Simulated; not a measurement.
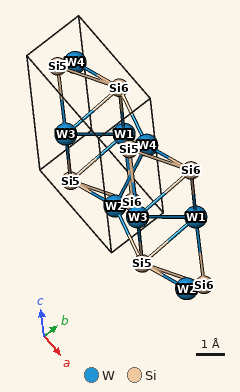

Crystalline SiW2 (a generated structure, set up in I4/mcm), before the relaxation. The picture is a ball-and-stick view of the cell of the calculation, repeated 2 × 1 × 1 with one cell outlined, seen slightly off an axis.

Case: Ta → W on all its sites, cell and atoms relaxed.

Method: DFT PBE, scalar-relativistic, plane waves, PAW.

Input
```yaml
crystal:
  lattice:
    - [-3.0207497898, 3.0207497898, 2.4792246606]
    - [3.0207497898, -3.0207497898, 2.4792246606]
    - [3.0207497898, 3.0207497898, -2.4792246606]
  atoms:
    - { symbol: W, position: [0.6633159285, 0.8366840715, 0.5] }
    - { symbol: W, position: [0.8366840715, 0.3366840715, 0.1733681429] }
    - { symbol: W, position: [0.3366840715, 0.1633159285, 0.5] }
    - { symbol: W, position: [0.1633159285, 0.6633159285, 0.8266318571] }
    - { symbol: Si, position: [0.25, 0.25, 0.0] }
    - { symbol: Si, position: [0.75, 0.75, 0.0] }
basis:
  ecutwfc: 420
kpoints:
  mp_grid: { grid: [10, 10, 10] }
hamiltonian:
  xc: pbe
scf:
  occupations: { method: gaussian, width: 0.1 }
output:
  forces: true
  stress: true
  eigenvalues: true
  write_density: true
  write_potential: true
  elf: true
  volumetric_format: npy
relax:
  adjacent_minimum: "off"
  f_tol: 0.01
  max_steps: 60
  cell: { stress_tol: 0.1 }
```

Launched with:
```bash
dft run input.yaml --threads 1 --pin off --max-ram 2560MiB --backend cpu --events-out ev --progress --plain --runs-dir out
```

Question: Predict the outcome.

Answer: After 2 accepted moves (4 points after the start) the energy has fallen by 15.7 meV per atom. The largest force component goes from 0.33 to 0.0087 eV/Å. The pressure goes from −7.11 to −0.02 GPa. The line search rejected the trial step at point 1 of the run, counted from 0. The SCF was repeated once at an unchanged geometry on a basis and grid sized afresh for the cell, which shifted the energy by 0.1 meV per atom at most. The largest moves relative to the cell, 0.033 Å, are those of W1, W2, W3 and W4. W2 goes along [1 1 2]. Si stays in place. Cell: a = b = c 4.939 → 4.892 Å (−1.0 %), α 104.6° → 104.7°, β 104.6° → 104.7°, γ 119.7° → 119.5°. Volume −2.7 %. Some distances before and after: W1–W3 2.791 → 2.695 Å, W1–W2 3.169 → 3.115 Å, W1–W2 (another image) 3.197 → 3.178 Å, Si5–Si6 2.479 → 2.464 Å. The space group stays I4/mcm (No. 140). The run took 70 s on 1 thread of Intel(R) Xeon(R) Platinum 8488C (Sapphire Rapids), with other jobs on the host, peak memory 0.62 GiB.

The end point in the same view:

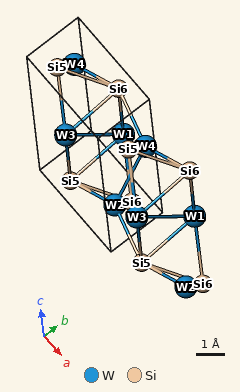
